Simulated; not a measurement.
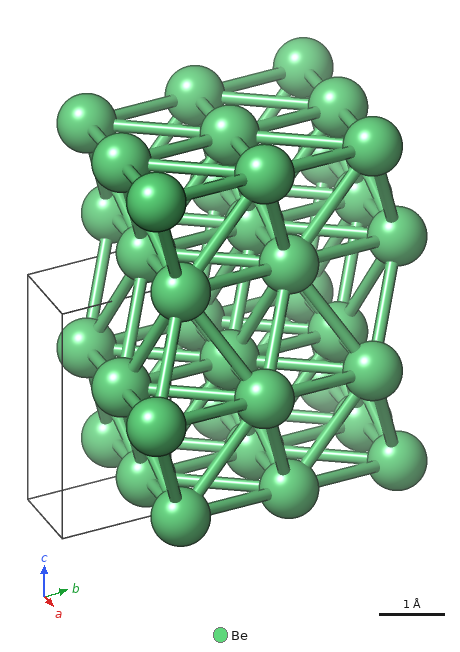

This is a symmetric starting cell of Be. Style: ball-and-stick. Shown: the cell of the calculation, repeated 3 × 3 × 2 with one cell outlined, slightly off an axis.

These are results of DFT r2SCAN, scalar-relativistic, plane waves, PAW, not measurements. Set-up: plane-wave cutoff 500 eV; k-point mesh 21 × 21 × 12; occupations gaussian; smearing width 0.1 eV; no spin polarisation.

Now this is done to it. All lengths are scaled by +1.3 % (volume +4.0 %), the atoms keeping their fractional coordinates. No relaxation follows. The starting cell wasn't computed here and needn't be at equilibrium, so pressure and forces aren't due to the change alone.

What is the effect?

Answer. The pressure is −8.8 GPa (not all of it need come from the change, since the unchanged cell can be under pressure at this level too). The principal stresses (compression positive) are −8.0 GPa along c and −9.2 GPa across it. All forces vanish by symmetry. Some distances before and after: Be–Be 2.300 → 2.330 Å, Be–Be 2.237 → 2.266 Å. The space group stays P6_3/mmc (No. 194).

The r2SCAN single point behind this (2 atoms in its input) took 9.2 s of wall time on one thread (processor not recorded). Command: `dft run input.yaml --threads 1 --pin off --max-ram 1331MiB --backend cpu --events-out ev --progress --plain --runs-dir out`. The program was a development build.
